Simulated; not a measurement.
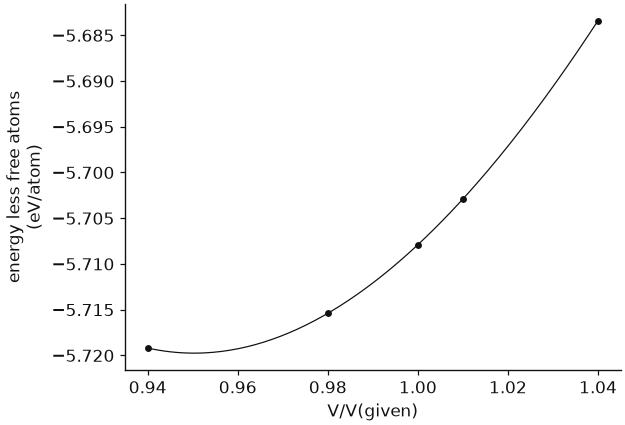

The picture above shows the energy less free atoms against V/V(given) for MgB₂, space group P6/mmm (No. 191).

Starting cell:
```
Mg B
1.0
     3.08500    0.00000    0.00000
    -1.54250    2.67169    0.00000
     0.00000    0.00000    3.52300
Mg B
1 2
Cartesian
  0.0000 0.0000 0.0000
  0.0000 1.7811 1.7615
  1.5425 0.8906 1.7615
```

Method: periodic Kohn-Sham DFT of a crystal at fixed atoms, scaled to the stated factor times the given cell; pressure positive in compression, energy less spherical unpolarised free atoms. Level: LDA.

method all-electron LAPW; relativity scalar; k mesh 15×15×12; occupations Fermi–Dirac; smearing width 0.05 eV; basis error target 0.5 (meV/atom); nucleus Gaussian.

V(given) is 9.68 Å³/atom.

From this curve and the settings, what does the calculation give for the pressure at the same points?

The pressure falls from 1.9 GPa at V/V(given) 0.94 to −12.6 GPa at 1.04, and changes sign near 0.95.

```csv
V/V(given),pressure (GPa)
0.94,1.9
0.98,-4.8
1.00,-7.6
1.01,-8.9
1.04,-12.6
```

Caveats: the atomic fractions, and in a volume scan the shape, are frozen while scaling, which makes layered, chain and framework solids too stiff.

Timing: 5 timed runs behind this (inputs of 3 atoms) needed 27 to 33 s of wall time each (median 28 s), on one thread of Arm Neoverse V1. Launch command: `dft run input.yaml --threads 1 --pin off --max-ram 4096MiB --backend cpu --events-out ev --progress --plain --runs-dir out`. The hosts were shared with other jobs. The program was a development build.
